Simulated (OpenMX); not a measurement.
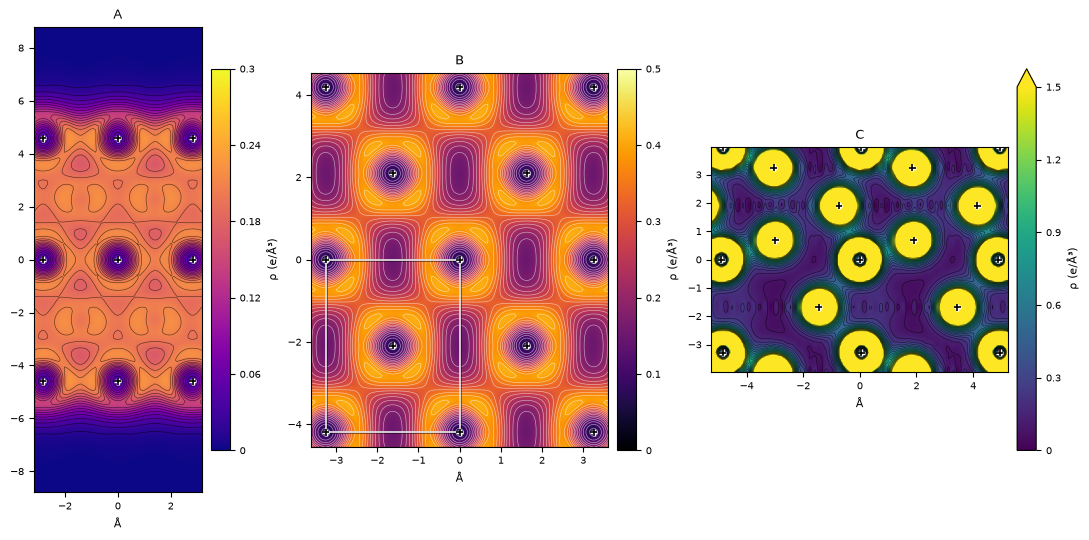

The valence pseudo-density of 3 systems, each on a plane through atoms (crosses mark nuclei in the plane).

These are results of OpenMX, Kohn-Sham DFT of a periodic cell, PBE, OpenMX 2013 PBE set, not measurements.

System 1: Si, the (101̄) plane of the conventional cell. Space group I4/mmm; a cell that goes back to a database of computed crystals (as listed there, or changed since), not necessarily the ambient phase; computed pressure about 4 GPa in this cell.

```xyz
2
Lattice="3.2538 0.0000 0.0000 0.0000 3.2538 0.0000 0.0000 0.0000 2.6407" Properties=species:S:1:pos:R:3 pbc="T T T"
Si    0.0000    0.0000    0.0000
Si    1.6269    1.6269    1.3203
```

System 2: HfO₂, the (011̄) plane of the conventional cell. Space group P1; a structure from a database of computed crystals, not necessarily the ambient phase; changed on purpose from its base cell (atoms moved at random by about 0.05 A); not relaxed (largest force 1.9 eV/Å); computed pressure about 5 GPa in this cell.

```
Hf O
1.0
     0.00000    0.00000    4.89088
     5.08032    0.00000    0.00000
     0.00000    5.16487    0.00000
Hf O
4 8
Direct
  0.26276 0.21867 0.78346
  0.72561 0.73548 0.72842
  0.28012 0.78652 0.21945
  0.73745 0.27711 0.28032
  0.10563 0.18862 0.17098
  0.88541 0.68695 0.33573
  0.11456 0.81840 0.83544
  0.88470 0.30014 0.65842
  0.49359 0.00489 0.49480
  0.51512 0.50381 0.99266
  0.57522 0.99702 0.99322
  0.43016 0.49414 0.50516
```

System 3: Al (slab), the (100) plane of the calculation cell, a cut from vacuum to vacuum. 

```
Al
1.0
     2.82708    0.00000    0.00000
    -1.41354    2.44832    0.00000
     0.00000    0.00000   24.18599
Al
5
Direct
  0.00000 0.00000 0.31010
  0.33333 0.66667 0.40505
  0.00000 0.00000 0.50000
  0.66667 0.33333 0.59495
  0.00000 0.00000 0.68990
```

> Which map belongs to which system?

Panel A is system 3, Al: the plane holds Al. Al–Al (2.83 Å): ρ at the midpoint is about 0.21 e/Å³. Panel B is system 1, Si: the plane holds Si. Si–Si (2.65 Å): ρ is about 0.32 e/Å³ halfway. Panel C is system 2, HfO₂: the plane holds Hf and O. Hf–O (1.94 Å): ρ is about 0.91 e/Å³ halfway.

Run times: 3 timed runs behind this (PBE single point) took 24 s to 14 min of wall time each, on one thread of Arm Neoverse V1 or Arm Neoverse V2. Launch command of the longest: `openmx HfO2.dat -nt 1 > HfO2.std`. The hosts were shared with other jobs, which can slow a run.
